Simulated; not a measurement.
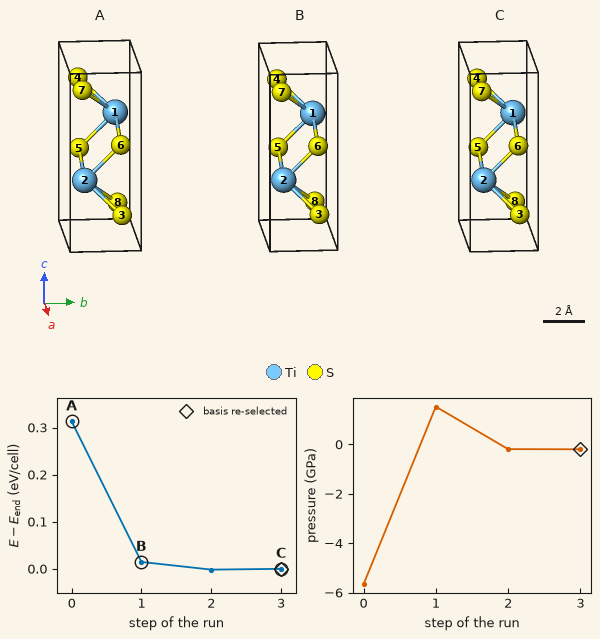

Frames of a relaxation of a crystal of TiS3 (a generated structure, set up in P2_1/m) (coarse preliminary run), marked on the history of the run. A ball-and-stick model of the cell of the calculation, seen from a free direction.

Case: Zr → Ti on all its sites, cell and atoms relaxed.

The calculation used DFT r2SCAN, scalar-relativistic, plane waves, PAW.

Input file:
```yaml
crystal:
  lattice:
    - [5.0793340721, 0.0, -0.0019489839]
    - [0.0, 3.5752950407, 0.0]
    - [-1.1689000959, 0.0, 8.9828480929]
  atoms:
    - { symbol: Ti, position: [0.2847641447, 0.75, 0.6507822266] }
    - { symbol: Ti, position: [0.7152358553, 0.25, 0.3492177734] }
    - { symbol: S, position: [0.8742985967, 0.75, 0.1776770591] }
    - { symbol: S, position: [0.1257014033, 0.25, 0.8223229409] }
    - { symbol: S, position: [0.2377678004, 0.25, 0.4472328753] }
    - { symbol: S, position: [0.7622321996, 0.75, 0.5527671247] }
    - { symbol: S, position: [0.5241755562, 0.25, 0.8216899346] }
    - { symbol: S, position: [0.4758244438, 0.75, 0.1783100654] }
basis:
  ecutwfc: 500
kpoints:
  mp_grid: { grid: [4, 6, 2] }
hamiltonian:
  xc: r2scan
scf:
  occupations: { method: gaussian, width: 0.1 }
output:
  forces: true
  stress: true
  eigenvalues: true
relax:
  adjacent_minimum: "off"
  f_tol: 0.05
  max_steps: 60
  cell: { stress_tol: 0.5 }
```

Launched with:
```bash
dft run input.yaml --threads 2 --pin off --max-ram 5120MiB --backend cpu --events-out ev --progress --plain --runs-dir out
```

Describe the path.

Answer. After 2 accepted moves (3 points after the start) the energy has fallen by 0.313 eV per cell of the calculation. Largest force component: 0.77 eV/Å at the start, 0.031 eV/Å at the end. The pressure goes from −5.67 to −0.20 GPa. The SCF was repeated once at an unchanged geometry on a basis and grid sized afresh for the cell, which shifted the energy by 1.7 meV per cell of the calculation at most. The largest moves relative to the cell, 0.052 Å, are those of S7 and S8. S7 goes along [1 0 −3]. Largest moves by element: S 0.052 Å, Ti 0.017 Å. Cell: a 5.079 → 5.034 Å (−0.9 %), b 3.575 → 3.422 Å (−4.3 %), c 9.059 → 9.038 Å (−0.2 %). Volume −5.3 %. Some distances before and after: Ti1–S5 2.557 → 2.461 Å, Ti1–S4 2.567 → 2.494 Å, Ti1–S6 2.688 → 2.672 Å, S3–S8 2.025 → 2.032 Å. The space group stays P2_1/m (No. 11). The run took 62 s on 2 threads of Intel(R) Xeon(R) Platinum 8259CL CPU @ 2.50GHz (Skylake/Cascade Lake), with other jobs on the host, peak memory 0.88 GiB. From step 0 to 1: S atoms move most (0.06 Å), volume −7.3 %, energy −0.298 eV per cell of the calculation. From step 1 to 3: volume +2.1 %, energy −14.6 meV per cell of the calculation.

| step | E − E(0), meV/atom | largest force component, eV/Å | pressure, GPa | volume, Å³/atom | note |
| --- | --- | --- | --- | --- | --- |
| 0 | 0.00 | 0.7735 | -5.67 | 20.390 |  |
| 1 | -37.29 | 0.2006 | 1.53 | 18.902 |  |
| 2 | -39.33 | 0.0304 | -0.19 | 19.300 |  |
| 3 | -39.12 | 0.0305 | -0.20 | 19.300 | same geometry, new basis |

Limits of the set-up: layers or molecules are held without a dispersion correction, so their spacing is unreliable.
